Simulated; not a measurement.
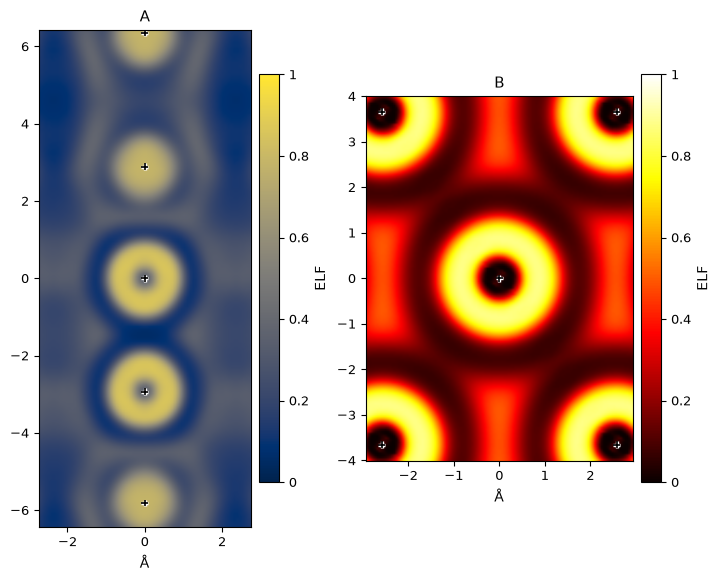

The electron localisation function of 2 systems, each on a plane through atoms (crosses mark nuclei in the plane).

The calculation used DFT PBEsol, scalar-relativistic, plane waves, PAW.

System 1: Ba, the (11̄0) plane of the conventional cell. Space group Im-3m; changed on purpose from its base cell (functional PBEsol, strained and moved within the space group).

```
CELL_PARAMETERS angstrom
5.17035 0.00000 0.00000
0.00000 5.17035 0.00000
0.00000 0.00000 5.17035
ATOMIC_POSITIONS crystal
Ba 0.00000 0.00000 0.00000
Ba 0.50000 0.50000 0.50000
```

System 2: YRh (interface cell), the (010) plane of the calculation cell. Computed pressure about −2 GPa in this cell; computed without spin polarisation.

```yaml
crystal:
  lattice:
    - [4.78484, 0.00000, 0.00000]
    - [-2.39242, 4.14380, 0.00000]
    - [0.00000, 0.00000, 12.16509]
  atoms:
    - { symbol: Y, position: [0.33333, 0.66667, 0.07893] }
    - { symbol: Y, position: [0.00000, 0.00000, 0.22589] }
    - { symbol: Y, position: [0.66667, 0.33333, 0.38622] }
    - { symbol: Rh, position: [0.00000, 0.00000, 0.99553] }
    - { symbol: Rh, position: [0.66667, 0.33333, 0.15275] }
    - { symbol: Rh, position: [0.33333, 0.66667, 0.31572] }
    - { symbol: Rh, position: [0.33333, 0.66667, 0.60095] }
    - { symbol: Rh, position: [0.00000, 0.00000, 0.76392] }
    - { symbol: Rh, position: [0.66667, 0.33333, 0.92114] }
    - { symbol: Y, position: [0.00000, 0.00000, 0.53044] }
    - { symbol: Y, position: [0.66667, 0.33333, 0.69077] }
    - { symbol: Y, position: [0.33333, 0.66667, 0.83774] }
```

**Which map belongs to which system?**

Panel A is system 2, YRh: the plane holds Y and Rh. Y–Y (2.93 Å): the ELF is about 0.05 at the midpoint: no shared electron pair shows on this line. Panel B is system 1, Ba: the plane holds Ba. Ba–Ba (4.48 Å): the ELF is about 0.10 at the midpoint: no shared electron pair shows on this line.

Wall time of the runs: PBEsol single point, 4.7 s on one thread (processor not recorded); PBEsol cell relaxation (12 atoms), 1.9 min on 2 threads of Intel Xeon Platinum 8488C (Sapphire Rapids). Launch command of the longer: `dft run input.yaml --threads 2 --pin off --max-ram 5120MiB --backend cpu --events-out ev --progress --plain --runs-dir out`. Each time covers all that its run computed. Some hosts were shared, so the times are rough. The program was a development build.
